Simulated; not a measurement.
## A series of single points on ZrS₂

System: ZrS₂ (C2/m, 6 atoms in the cell).
Method: DFT PBE+D3(BJ), scalar-relativistic, plane waves, PAW, no spin polarisation.

The 7 runs differ only in the geometry, by a shift of atoms along one path in a fixed cell. The shift s is measured from run 4: S3 moves along the Cartesian direction (0.00, −1.00, 0.00), and S4, S5 and S6 with it in fixed proportion. The structure derives from an entry of the Crystallography Open Database.

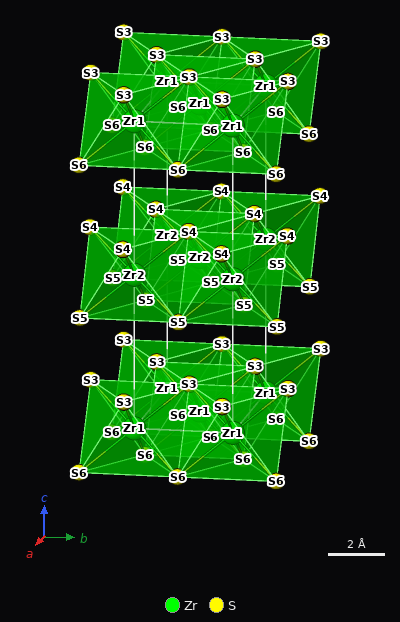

Figure 1. The structure of run 4 (polyhedral view of the cell 2 times as large as that of the calculation, set on its symmetry axes, seen slightly off an axis; polyhedra are completed across the faces of the cell; atoms are numbered from 1 in the order of the input).

### Input of run 4
```yaml
crystal:
  lattice:
    - [3.6350197006, 0.0, 0.0]
    - [-1.8175098503, 3.148019404, 0.0]
    - [0.0, 0.0, 11.4454908644]
  atoms:
    - { symbol: Zr, position: [0.0, 0.0, 0.0] }
    - { symbol: Zr, position: [0.0, 0.0, 0.5] }
    - { symbol: S, position: [0.3214210815, 0.6428421629, 0.1276226942] }
    - { symbol: S, position: [0.3452455852, 0.6904911704, 0.6276226942] }
    - { symbol: S, position: [0.6547544148, 0.3095088296, 0.3723773058] }
    - { symbol: S, position: [0.6785789185, 0.3571578371, 0.8723773058] }
basis:
  ecutwfc: 420
kpoints:
  mp_grid: { grid: [12, 12, 4] }
hamiltonian:
  xc: pbe
  dispersion: d3bj
scf:
  occupations: { method: gaussian, width: 0.05 }
output:
  forces: true
  stress: true
  eigenvalues: true
```

Command:
```bash
dft run input.yaml --threads 2 --pin off --max-ram 5120MiB --backend cpu --events-out ev --progress --plain --runs-dir out
```

Run 3 differs from it as follows:
```diff
-    - { symbol: S, position: [0.3214210815, 0.6428421629, 0.1276226942] }
-    - { symbol: S, position: [0.3452455852, 0.6904911704, 0.6276226942] }
-    - { symbol: S, position: [0.6547544148, 0.3095088296, 0.3723773058] }
-    - { symbol: S, position: [0.6785789185, 0.3571578371, 0.8723773058] }
+    - { symbol: S, position: [0.3293625827, 0.6587251654, 0.1276226942] }
+    - { symbol: S, position: [0.337304084, 0.6746081679, 0.6276226942] }
+    - { symbol: S, position: [0.662695916, 0.3253918321, 0.3723773058] }
+    - { symbol: S, position: [0.6706374173, 0.3412748346, 0.8723773058] }
```

### Results, with one run withheld

```csv
run,shift s of S3 (Å),"free energy per atom, from the lowest run given (meV)",pressure (GPa),gap on the mesh (eV),force along the path (eV/Å)
1,−0.2750,82.92,1.83,0.31,5.815
2,−0.1750,10.51,0.43,0.54,2.885
3,−0.0500,?,?,?,?
4,0.0000,0.00,0.23,0.59,−2.161
5,0.0500,24.05,0.69,0.49,−3.612
6,0.0750,40.61,1.01,0.44,−4.342
7,0.1000,60.23,1.39,0.37,−5.076
```

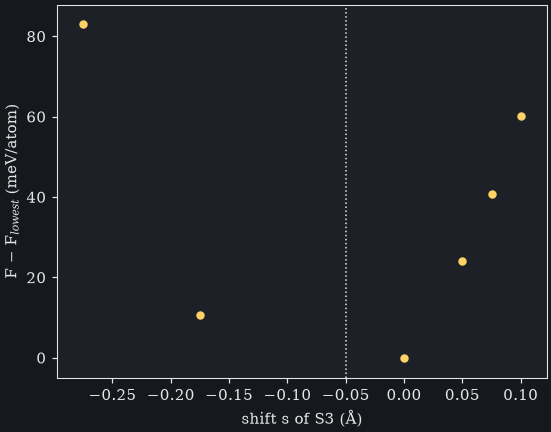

Figure 2. Free energy per atom of the runs given; the dotted line marks run 3.

Fit the runs given and predict run 3.

A cubic polynomial in the coordinate, fitted to the 6 runs given, misses them by at most 0.03 meV per atom. With x = s + 0.0375, it reads F = −10.2 + 180.9 x + 2409.9 x² − 11.131 x³ (meV per atom). At run 3 it gives −12.08 meV per atom, and the run itself gives −12.00. The slope of the fit gives a force −dF/ds of −0.724 eV/Å along the path (summed over the atoms that move), and the printed forces give −0.720 eV/Å. The fit has its minimum at s = −0.0750 Å. The gap on the mesh lies between 0.31 eV (run 1) and 0.65 eV (run 3); run 3 has 0.65 eV. These are gaps of this functional on this mesh, which can miss the band edges; they aren't the measured gap.

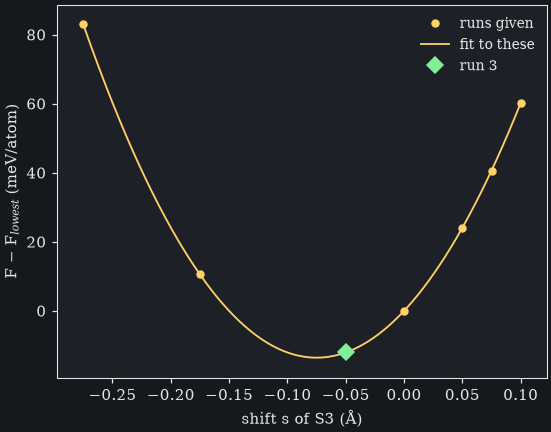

Figure 3. The fit and the withheld run.

### Output, shortened to warnings, some set-up lines, iterations and results (run 3)
```
Basis set: ecut = 420 eV, 2499 PW (Γ), exchange–correlation on 50×50×160 points (8 copies of the dense FFT grid, shifted against one another)
Symmetry: 4 space group operations
k-points: 164 of 576
Initial density: superposition of atomic densities (neutral atoms: chi_scale 0, normalization atom), corrected by the library's trained network
[...]
SCF iter   1: F=—  HF=-11987.330871 eV  |F-HF|=—  |Δ(HF+E_count)|=         —  Δρ=1.38e-3  dr2=3.27e-3  ethr=1.77e-3  ⟨swp⟩=6.0  Hψ=21787  notcnv=0
SCF iter   2: F=—  HF=-11987.329049 eV  |F-HF|=—  |Δ(HF+E_count)|=   1.82e-3  Δρ=7.31e-4  dr2=7.66e-4  ethr=6.81e-6  ⟨swp⟩=2.2  Hψ=9941  notcnv=0  defer=2
SCF iter   3: F=—  HF=-11987.329391 eV  |F-HF|=—  |Δ(HF+E_count)|=   3.42e-4  Δρ=1.43e-4  dr2=2.32e-5  ethr=1.59e-6  ⟨swp⟩=2.0  Hψ=6674  notcnv=0  defer=1
SCF iter   4: F=—  HF=-11987.329454 eV  |F-HF|=—  |Δ(HF+E_count)|=   6.32e-5  Δρ=4.41e-5  dr2=3.62e-6  ethr=4.83e-8  ⟨swp⟩=2.0  Hψ=7079  notcnv=0  defer=1
SCF iter   5: F=—  HF=-11987.329456 eV  |F-HF|=—  |Δ(HF+E_count)|=   2.26e-6  Δρ=1.21e-5  dr2=3.53e-7  ethr=7.54e-9  ⟨swp⟩=2.0  Hψ=6582  notcnv=0  defer=1
SCF iter   6: F=-11987.329457 eV  HF=-11987.329457 eV  |F-HF|=3.79e-8  |Δ(HF+E_count)|=   2.45e-7  Δρ=5.85e-6  dr2=9.09e-8  ethr=2.08e-10  ⟨swp⟩=6.9  Hψ=19090  notcnv=0
SCF 1 converged in 6 iterations: F = -11987.329457 eV  dr2 = 9.09e-8
SCF converged after 6 iterations
Free energy (F): -11987.329457 eV
Harris-Foulkes:  -11987.329457 eV  (|F-HF|=3.79e-8)
Internal energy: -11987.329457 eV  (E = F + TS)
E sigma→0 (E₀):  -11987.329457 eV
Fermi energy:    8.115017 eV
--- Per-component energies (eV) ---
  E_band       = -304.994864
  E_kinetic    = 1095.358683
  E_local      = -2449.520537  (includes V_loc(G=0)·N_el)
  E_nonlocal   = 269.425331
  E_hartree    = 846.648701
  E_xc         = -714.535273
  E_vxc        = -735.043693  (∫ρ·V_xc dr)
  E_paw        = -8307.768195  (= ΣΔE_a)
  E_vpaw       = -178.520340  (= ΣTr[D̂ρ^β])
  E_aug_tail   = 0.000053  (compensation charges beyond the density's cutoff)
  E_ewald      = -2724.758908
  E_disp       = -2.179312  (pairwise vdW)
  E_smearing   = -0.000000  (= −TS)
  E_closure    = -0.000000  (closes the sum)
  Σ components = -11987.329457   (vs F -11987.329457, Δ=0.00e0)
--- Forces (eV/Å), atoms counted from 1 ---
  atom   1  Zr     0.00000000     0.00000000     0.00000000
  atom   2  Zr     0.00000000     0.00000000     0.00000000
  atom   3  S      0.00000000     0.18418054     0.00447781
  atom   4  S      0.00000000    -0.17560576     0.00428330
  atom   5  S      0.00000000     0.17560576    -0.00428330
  atom   6  S      0.00000000    -0.18418054    -0.00447781
  max |Σ_I F_I| component: 8.67e-19 eV/Å
--- Stress (GPa, compression-positive) ---
       -0.016374       0.000000       0.000000
        0.000000      -0.007314       0.030037
        0.000000       0.030037       0.009818
  P = ⅓ Tr σ = -0.0046 GPa (-0.046 kbar)
```

Time and hardware: 7 timed runs behind this (PBE+D3(BJ) single point; inputs of 6 atoms) took 15 to 18 s of wall time each (median 16 s), on 2 threads of AMD EPYC 7R43 (Zen 3). The hosts were shared with other jobs. The program was a development build.
